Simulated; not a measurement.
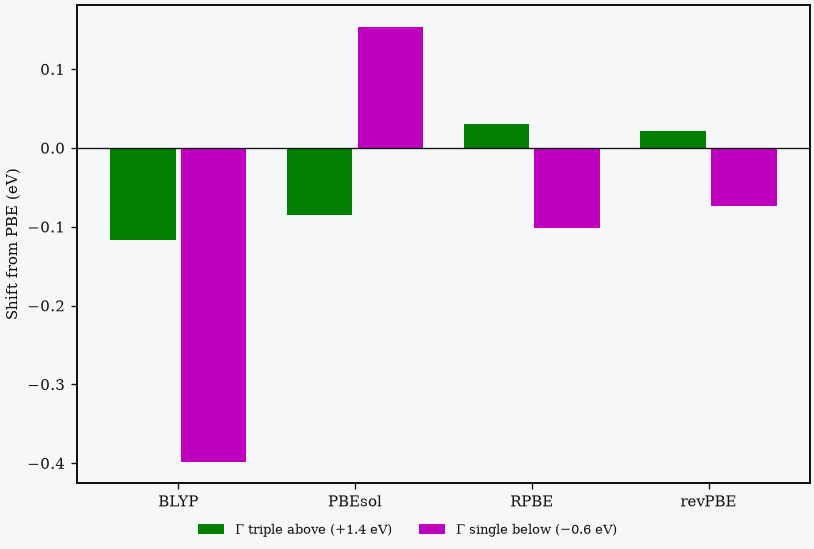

Levels near the Fermi level of fluorite-type LuH₂, space group Fm-3m, 3 atoms in the primitive cell (cubic a = 5.033 Å), a metal, by five methods on one cell, as shifts from PBE. Each level is counted from the Fermi level of its run and named by k point, degeneracy (spin aside) and side; the legend gives its PBE energy.

### Which method departs most from PBE, and how?

BLYP: it moves Γ triple above by −0.12 eV and Γ single below by −0.40 eV. At these levels the other methods stay within 0.15 eV of PBE.

```csv
method,Γ triple above (eV),Γ single below (eV)
BLYP,1.31,−1.01
PBE,1.43,−0.62
PBEsol,1.34,−0.46
RPBE,1.46,−0.72
revPBE,1.45,−0.69
```

Settings. BLYP: built-in PAW, 9×9×9 k mesh, 420 eV cutoff, Fermi-Dirac smearing of 0.05 eV. PBE: built-in PAW, 9×9×9 k mesh, 420 eV cutoff, Gaussian smearing of 0.011 eV. PBEsol: built-in PAW, 8×8×8 k mesh, 420 eV cutoff, Fermi-Dirac smearing of 0.05 eV. RPBE: built-in PAW, 9×9×9 k mesh, 420 eV cutoff, Fermi-Dirac smearing of 0.05 eV. revPBE: built-in PAW, 9×9×9 k mesh, 420 eV cutoff, Fermi-Dirac smearing of 0.05 eV. No run carries moments or holds spin-orbit coupling.

Spin-orbit coupling is left out, which matters for Lu. Semilocal functionals put the filled 4f levels of Lu too high. BLYP, PBEsol, RPBE and revPBE: the PAW data sets were made with another functional. PBEsol: the k mesh is thin for a metal, so its Fermi level is uncertain. The meshes or smearings differ, which moves the Fermi levels.

Wall time of the runs with 3 atoms in the input: BLYP band structure, 0.82 s; PBE single point, 0.83 s; revPBE band structure, 1 s; RPBE band structure, 1.4 s; PBEsol band structure, 1.9 s. They ran on 2 threads of various AMD EPYC, Arm Neoverse and Intel Xeon processors. Each time covers all that its run computed. The hosts were shared with other jobs. The program was a development build.
